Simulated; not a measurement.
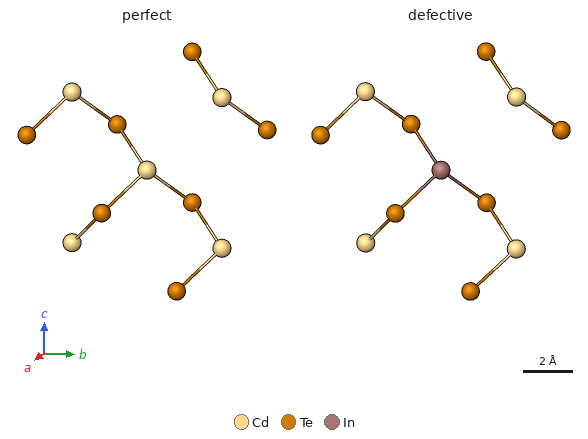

Left: perfect CdTe. Right: the same region with one point defect, after relaxing the atoms in a supercell of 54 sites. Style: ball-and-stick. Shown: the atoms within 5.4 Å of one point, in a slice 3.4 Å thick across the line of sight, slightly off an axis.

Method: DFT, PBE, plane-wave PAW, default files, scalar-relativistic, frozen cores. (plane-wave cutoff 420 eV; k-point mesh 2 × 2 × 2; occupations fermi dirac; smearing width 0.01 eV; no spin polarisation) A uniform background neutralises the charged cell. The axes drawn are those of the host's conventional cell.

What kind of defect was made?

A cadmium atom is replaced by indium.

The charge state of the cell is +1.

What does the relaxation do around it?

In the host the Cd atom has 4 Te at 2.72 Å; the In atom ends with 4 Te at 2.74 Å. Of the host's atoms, a cadmium atom moves furthest from its site, by 0.04 Å. Relaxing the atoms from the host's sites lowers the energy by 0.07 eV.

Limits of the set-up: the cell is charged, on a uniform background, and energies carry no finite-size correction.

Run time: the run behind this (54 atoms in its input) took 2.5 min (wall time) on 4 threads of Intel Xeon 6975P-C (Granite Rapids), with a peak memory of 5.9 GiB. The command was `dft run input.yaml --threads 4 --pin off --max-ram 8192MiB --backend cpu --events-out ev --progress --plain --runs-dir out`. The machine was shared, and the program was a development build.
